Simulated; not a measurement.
Given this structure:

```
CELL_PARAMETERS angstrom
3.88528 0.00000 0.00000
0.00000 3.88528 0.00000
0.00000 0.00000 3.88528
ATOMIC_POSITIONS crystal
Ag 0.00000 0.00000 0.00000
Ag 0.00000 0.50000 0.50000
Ag 0.50000 0.00000 0.50000
Ag 0.50000 0.50000 0.00000
```

Question: Describe what this structure looks like.

Answer: The element is silver. It belongs to space group Fm-3m (No. 225) and has a face-centred cubic lattice. Prototype: face-centred cubic (Cu type). The cell holds four atoms. Each Ag is bonded to twelve Ag in a cuboctahedral arrangement at 2.75 Å. The bonds build a three-dimensional framework.

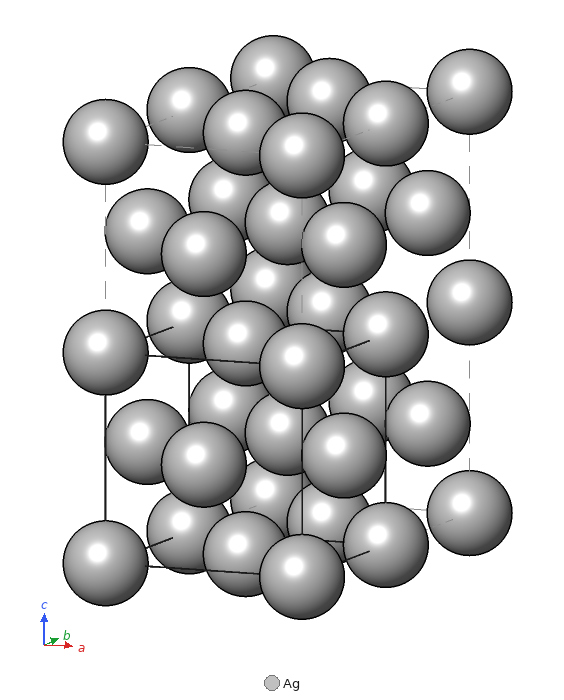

A spheres-only rendering, viewed slightly off an axis. Solid lines give the conventional unit cell, repeated here 1×2×2 times.

The starting point was a structure based on an entry of the Crystallography Open Database. The cell was then strained or its atoms displaced on purpose. The program was used for an electronic-structure calculation on it.

At this level of theory the cell isn't at rest (compressed, at 22 GPa), so its distances can differ from those at equilibrium, the more so the softer the solid.

Time and hardware: the PBEsol single point behind this took 2.5 s of wall time on one thread of Arm Neoverse V2, with a peak memory of 0.29 GiB. The command was `dft run input.yaml --threads 1 --pin off --max-ram 2560MiB --backend cpu --events-out ev --progress --plain --runs-dir out`. The host was shared with other jobs. The program was a development build.
